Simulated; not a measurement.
The coordinates of a crystal:

```
CELL_PARAMETERS angstrom
2.50519 0.00000 0.00000
1.25009 2.17100 0.00000
0.00000 0.00000 26.82896
ATOMIC_POSITIONS crystal
B 0.49989 0.49989 0.29574
N 0.83341 0.83341 0.29574
B 0.16893 0.15701 0.41885
N 0.50233 0.49049 0.41883
B 0.48856 0.48991 0.54223
N 0.82215 0.82304 0.54219
C 0.47622 0.47221 0.66200
O 0.47588 0.47147 0.70426
```

What would you see if this were drawn?

Answer. The stoichiometry is B₃CN₃O. Atoms per cell: 8 (3 B, 1 C, 3 N, 1 O). The B atoms are each bonded to three N in a trigonal planar arrangement at 1.45 Å. N is coordinated by three B in a trigonal planar arrangement at 1.45 Å. Each C has one O at 1.13 Å. The O atoms are each bonded to one C at 1.13 Å.

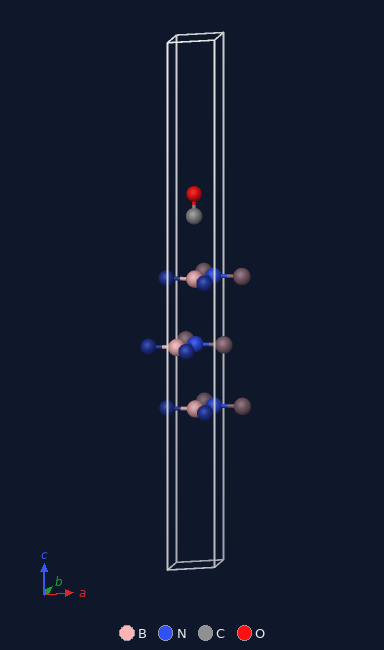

An orthographic ball-and-stick view of the structure, slightly off an axis. The frame is the simulation cell; atoms at its boundary are shown with their periodic copies. Every bond is drawn to its end, so some atoms lie outside the box, in fainter colours.

The structure comes from a structure based on an entry of the Materials Project, from which, or from its relaxed cell, a slab was cut and an adsorbate added. The atoms were relaxed in a fixed cell with DFT PBE+D3(BJ), scalar-relativistic, plane waves, PAW, but for two held in place.

Time and hardware: the PBE+D3(BJ) relaxation behind this (8 atoms in its input) took 7.2 min of wall time on one thread of Intel Xeon 6975P-C (Granite Rapids), with a peak memory of 0.55 GiB. The command was `dft run input.yaml --threads 1 --pin off --max-ram 2560MiB --backend cpu --events-out ev --progress --plain --runs-dir out`. The host was shared, and the program was a development build.
